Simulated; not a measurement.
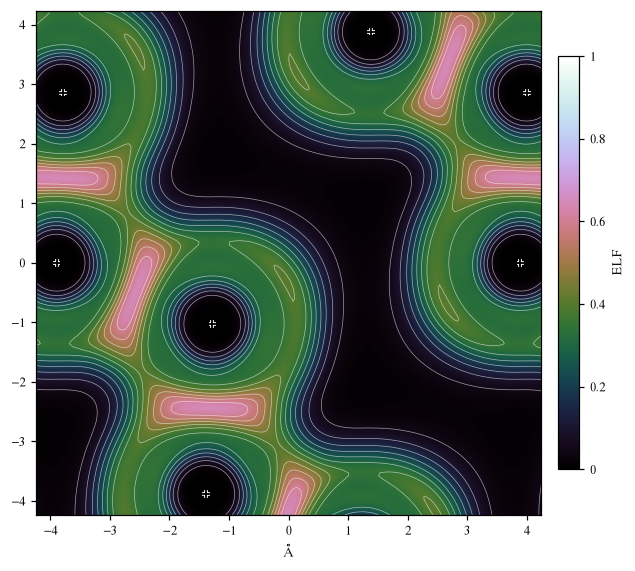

The ELF on a plane through atoms (crosses mark nuclei in the plane).

Method: DFT PBEsol, scalar-relativistic, plane waves, PAW.

Candidates:
A. Sn, a = 7.79 Å, b = 4.62 Å, c = 4.62 Å, α = 90.00°, β = 122.91°, γ = 90.00°. Space group C2/m; a cell that goes back to a database of computed crystals (as listed there, or changed since), not necessarily the ambient phase.
B. TiPt3, a = 4.03 Å, b = 4.03 Å, c = 4.03 Å, α = 90.00°, β = 90.00°, γ = 90.00°. Space group Pm-3m; changed on purpose from its base cell (volume × 1.10); computed pressure about −20 GPa in this cell; computed without spin polarisation.

Which system is this?

Candidate A: Sn on the (010) plane of the conventional cell, which holds Sn. Sn–Sn (2.81 Å): the ELF peaks at about 0.65 between the atoms. Sn–Sn (2.86 Å): the ELF peaks at about 0.65 between the atoms.

Wall time of the runs with 4 atoms in the input: PBEsol single point, 11 s on one thread of Arm Neoverse V2; PBEsol relaxation, 5 min on one thread of Arm Neoverse V1. This isn't a like-for-like benchmark. The hosts were shared, and the program was a development build.
